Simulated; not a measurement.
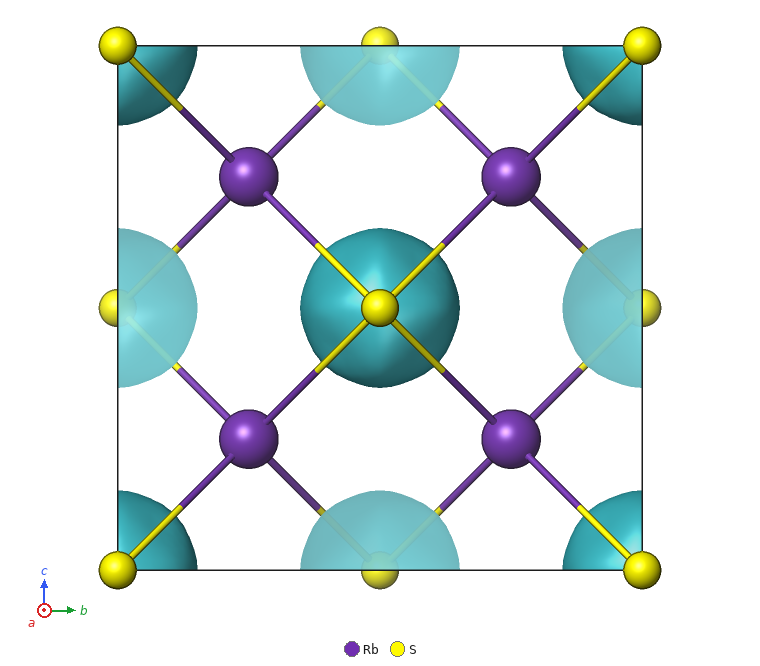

Crystal voids of Rb₂S in space group Fm-3m: the teal surface encloses the regions where the procrystal electron density, the sum of the densities of spherically averaged neutral Hartree-Fock atoms, is below 0.003 e/bohr³ (1×1×1 cells, view along the a axis). No self-consistent density enters. Pale faces close the region where the drawn box cuts it. From Rb on the atoms have core potentials, so only their outer electrons count. The usual level for crystal voids is 0.002 e/bohr³; this crystal has almost no region below it, so a higher level is used, which marks the interstitial space of lowest density.

Origin of the cell: a calculation's input that goes back to an entry of the Crystallography Open Database (an earlier step may have relaxed or displaced it).

```yaml
crystal:
  lattice:
    - [7.65000, 0.00000, 0.00000]
    - [0.00000, 7.65000, 0.00000]
    - [0.00000, 0.00000, 7.65000]
  atoms:
    - { symbol: Rb, position: [0.25000, 0.75000, 0.75000] }
    - { symbol: Rb, position: [0.25000, 0.25000, 0.75000] }
    - { symbol: S, position: [0.00000, 0.00000, 0.00000] }
    - { symbol: Rb, position: [0.25000, 0.25000, 0.25000] }
    - { symbol: Rb, position: [0.25000, 0.75000, 0.25000] }
    - { symbol: S, position: [0.00000, 0.50000, 0.50000] }
    - { symbol: Rb, position: [0.75000, 0.75000, 0.25000] }
    - { symbol: Rb, position: [0.75000, 0.25000, 0.25000] }
    - { symbol: S, position: [0.50000, 0.00000, 0.50000] }
    - { symbol: Rb, position: [0.75000, 0.25000, 0.75000] }
    - { symbol: Rb, position: [0.75000, 0.75000, 0.75000] }
    - { symbol: S, position: [0.50000, 0.50000, 0.00000] }
```

What share of the cell is void by this measure?

The voids take about 5.6 % of the cell (25 Å³ of 447.7 Å³) and are bounded by about 66 Å² of surface per cell.

Are the voids connected in the whole crystal?

They are isolated pockets that do not connect across cells.

How low does the density fall, and where?

To about 0.0026 e/bohr³ near 0.00, 0.00, 0.50 (fractional), 3.3 Å from the nearest nucleus.

At what density do the voids first join through the crystal?

At about 0.0052 e/bohr³, as a three-dimensional network.

Cost: the run behind this (3 atoms in its input) took 13 s of wall time on one thread (processor not recorded). The program was a development build.
